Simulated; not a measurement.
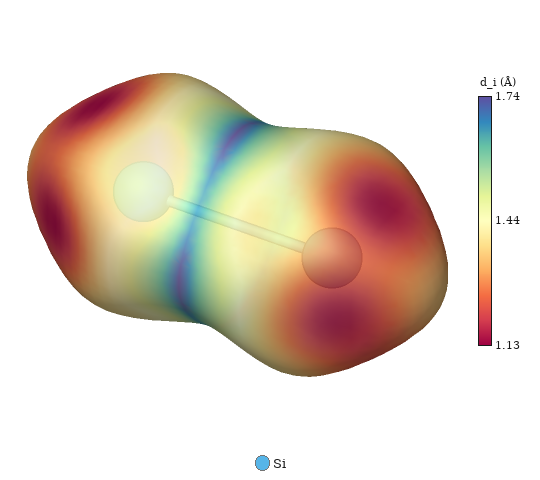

Hirshfeld surface computed for one Si₂ unit (covalently bonded non-metal atoms) in CeCo$_{2}$Si$_{2}$ (I4/mmm, No. 139), coloured by d_i.

The surface is where the fragment's share of the procrystal density (the sum of the densities of spherically averaged neutral Hartree-Fock atoms) equals one half. d_i and d_e are the distances from the surface to the nearest nucleus inside and outside. From Rb on the atoms have core potentials, so only their outer electrons count.

Source of the atomic positions: a calculation's input that goes back to an entry of the Crystallography Open Database (an earlier step may have relaxed or displaced it).

```
CELL_PARAMETERS angstrom
3.96000 0.00000 0.00000
0.00000 3.96000 0.00000
0.00000 0.00000 9.78000
ATOMIC_POSITIONS crystal
Ce 0.00000 0.00000 0.00000
Co 0.00000 0.50000 0.25000
Co 0.50000 0.00000 0.25000
Si 0.00000 0.00000 0.37700
Si 0.50000 0.50000 0.12300
Ce 0.50000 0.50000 0.50000
Co 0.50000 0.00000 0.75000
Co 0.00000 0.50000 0.75000
Si 0.50000 0.50000 0.87700
Si 0.00000 0.00000 0.62300
```

What is the shortest distance from the fragment to an atom outside it?

Answer. Si–Co, 2.34 Å.

How is the surface shared among contacts (nearest atom inside ··· nearest atom outside)?

Answer. Si···Co 66 %, Si···Ce 34 %. The surface faces 12 neighbours with more than 2 % of its area each: 8 Co + 4 Ce.

Give the size and shape of the surface.

Answer. It encloses about 21.1 Å³, has an area of about 40 Å² and a globularity of 0.92 (1 for a sphere).

The run behind this (5 atoms in its input) took 22 min on 2 threads (processor not recorded). The program was a development build.
